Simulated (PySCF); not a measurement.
## InAs: 7 runs along one coordinate

System: InAs (F-43m, 2 atoms in the cell).
Method: Kohn-Sham DFT of a periodic cell in Gaussian orbitals, PBEsol, DZVP-MOLOPT-SR/GTH-PBE, no spin polarisation (PySCF 2.14.0).

The 7 runs differ only in the geometry, by an even scaling of the cell at fixed fractional positions. The structure derives from an entry of the Crystallography Open Database.

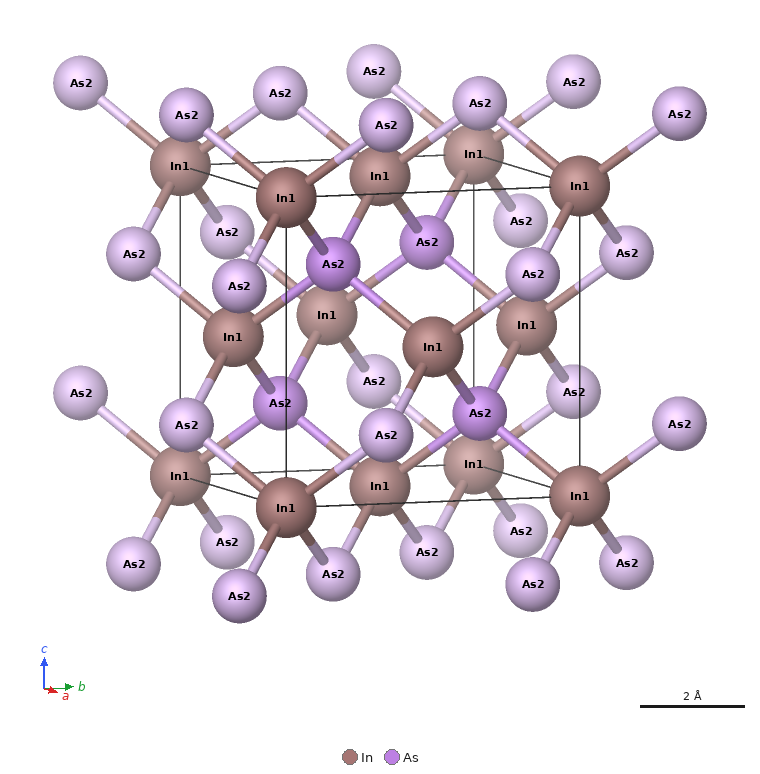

Figure 1. The structure of run 4 (ball-and-stick view of the cell 4 times as large as that of the calculation, set on its symmetry axes, seen slightly off an axis; neighbours outside the cell are drawn fainter; atoms are numbered from 1 in the order of the input). An atom can appear more than once, as a periodic image.

### Input of run 4
```python
import json
import numpy as np
from pyscf.pbc import gto, scf, dft, df

cell = gto.Cell()
cell.basis = {'As': 'DZVP-MOLOPT-SR-GTH-q5', 'In': 'DZVP-MOLOPT-SR-GTH-q13'}
cell.pseudo = {'As': 'GTH-PBE-q5', 'In': 'GTH-PBE-q13'}
cell.fromfile('InAs.xyz')
cell.ke_cutoff = 93  # hartree
cell.exp_to_discard = 0.02
cell.precision = 1e-08
cell.space_group_symmetry = True
cell.symmorphic = False
cell.max_memory = 5880  # MB
cell.verbose = 4
cell.build()

res = {}
kpts = cell.make_kpts([3, 3, 3], space_group_symmetry=True, time_reversal_symmetry=True)
cell.space_group_symmetry = False  # the mesh holds the operations; no search on the supercells of the integral code
mf = dft.KRKS(cell, kpts, xc='pbesol')
mf = mf.multigrid_numint()
mf = mf.smearing(sigma=0.00183747, method='fermi')  # hartree
mf.conv_tol = 1e-07
mf.max_cycle = 60

mf.kernel()
res.update(converged=bool(mf.converged), e_tot=mf.e_tot, nelec=cell.nelectron, nao=cell.nao, mesh=list(map(int, cell.mesh)), a=cell.lattice_vectors().tolist(), coords=cell.atom_coords().tolist(),
           mo_energy=[np.real(x).tolist() for x in mf.mo_energy], mo_occ=[np.real(x).tolist() for x in mf.mo_occ])
res.update(e_free=mf.e_free, e_zero=mf.e_zero)
res.update(kpts=kpts.kpts_scaled_ibz.tolist(), weights=kpts.weights_ibz.tolist())
res['parts'] = {k: float(np.real(v)) for k, v in mf.scf_summary.items() if np.isscalar(v)}
json.dump(res, open('results.json', 'w'))
if not mf.converged:
    raise SystemExit('SCF not converged')

print('levels (eV)')
for i, kp in enumerate(res['kpts'][:40]):
    print('k %7.4f %7.4f %7.4f  ' % tuple(kp), ' '.join('%.3f' % (x * 27.211386) for x in res['mo_energy'][i][:14]))

mf = mf.to_khf()  # unfold to the whole mesh
kpts = mf.kpts
# Mulliken populations
dm, s = np.asarray(mf.make_rdm1()), np.asarray(mf.get_ovlp())
sites = cell.aoslice_by_atom()[:, 2:]
tot = np.einsum('kij,kji->i', dm, s).real / len(kpts)
res['mulliken'] = [cell.atom_charge(i) - tot[a0:a1].sum() for i, (a0, a1) in enumerate(sites)]
print('Mulliken charges', np.round(res['mulliken'], 5))
res['done'] = True
json.dump(res, open('results.json', 'w'))
```

### File InAs.xyz of run 4
```
2
Lattice="0.0000000000 3.0180000000 3.0180000000 3.0180000000 0.0000000000 3.0180000000 3.0180000000 3.0180000000 0.0000000000" Properties=species:S:1:pos:R:3 pbc="T T T"
In     0.0000000000      0.0000000000      0.0000000000
As     4.5270000000      4.5270000000      4.5270000000
```

Command:
```bash
OMP_NUM_THREADS=4 python -u run.py > log
```

Run 5 has the same physical settings and fractional positions; its lattice vectors (Å) are:
```
   0.000000    3.037987    3.037987
   3.037987    0.000000    3.037987
   3.037987    3.037987    0.000000
```

### Results, with one run withheld

```csv
run,volume per atom (Å³),"free energy per atom, from the lowest run given (meV)"
1,25.840,106.29
2,26.389,75.47
3,26.939,50.44
4,27.489,30.88
5,28.039,?
6,28.588,6.13
7,29.138,0.00
```

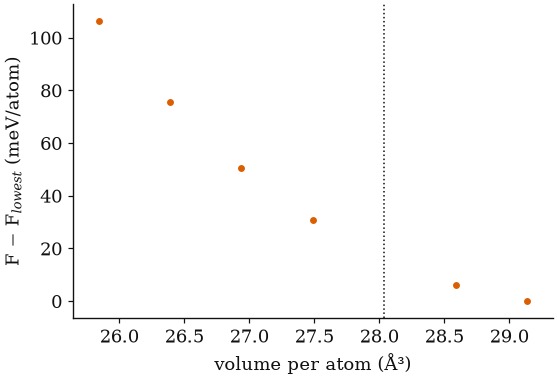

Figure 2. Free energy per atom of the runs given; the dotted line marks run 5.

Estimate the energy of run 5 from the others.

A cubic polynomial in V^(−2/3) (the Birch–Murnaghan form), fitted to the 6 runs given, misses them by at most 0.03 meV per atom. With x = V^(−2/3) − 0.11014 Å⁻², it reads F = 35.096 + 12337 x + 1.014e+06 x² − 19496 x³ (meV per atom). At run 5 it gives 16.25 meV per atom, and the run itself gives 16.27. The fit has no minimum inside this range.

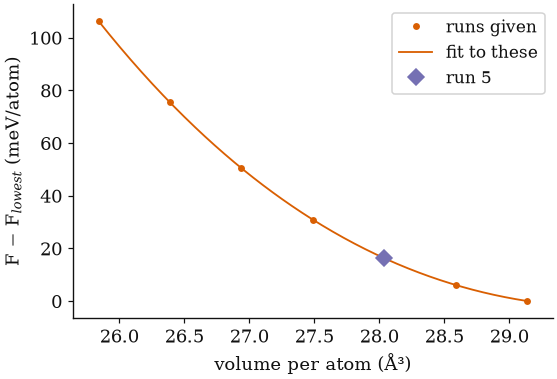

Figure 3. The fit and the withheld run.

### Output, shortened to warnings, some set-up lines, iterations and results (run 5)
```
k-points in IBZ                         weights
[...]
cycle= 1 E= -62.5100185568223  delta_E= 0.0144  |g|= 0.214  |ddm|= 4.65
cycle= 2 E= -62.5089900315664  delta_E= 0.00103  |g|= 0.229  |ddm|= 1.27
cycle= 3 E= -62.5158355788396  delta_E= -0.00685  |g|= 0.0193  |ddm|= 0.699
cycle= 4 E= -62.5159002645173  delta_E= -6.47e-05  |g|= 0.000928  |ddm|= 0.0577
cycle= 5 E= -62.5159004091941  delta_E= -1.45e-07  |g|= 2.2e-05  |ddm|= 0.00294
cycle= 6 E= -62.5159004093598  delta_E= -1.66e-10  |g|= 6.04e-07  |ddm|= 6.02e-05
    sigma = 0.00183747  Optimized mu = 0.245655763504  entropy = 0.141517280219
nelec by numeric integration = 18.000000000031466
    Total E(T) = -62.515900409355  Free energy = -62.5161604431119  E0 = -62.5160304262335
Extra cycle  E= -62.515900409355  delta_E= 4.77e-12  |g|= 6.02e-07  |ddm|= 4.86e-06
converged SCF energy = -62.515900409355
levels (eV)
k  0.0000  0.0000  0.0000   -7.791 -7.791 -7.791 -7.669 -7.669 -5.174 6.223 6.650 6.650 6.650 10.406 10.406 10.407 16.876
k  0.6667  0.6667 -0.0000   -7.923 -7.732 -7.732 -7.696 -7.651 -3.873 1.819 4.695 4.695 8.308 9.163 14.094 14.094 14.399
k  0.6667  0.6667  0.3333   -7.927 -7.743 -7.731 -7.679 -7.661 -3.298 0.953 3.223 4.925 8.835 11.633 13.330 13.458 14.398
k  0.6667  0.6667  0.6667   -7.876 -7.766 -7.766 -7.664 -7.664 -4.206 1.817 5.831 5.831 7.565 11.278 11.278 12.754 16.521
Mulliken charges [ 0.05944 -0.05944]
```

Notes: Points of doubt noted for this run: coarse mesh. The k-point mesh is coarse for a cell of this size, so the results may not be converged.

Time and hardware: 7 timed runs behind this (inputs of 2 atoms) took 4.5 to 6.8 min of wall time each (median 5.7 min), on 4 threads of Intel Xeon at 2.5 GHz (Skylake/Cascade Lake). The hosts were shared with other jobs.
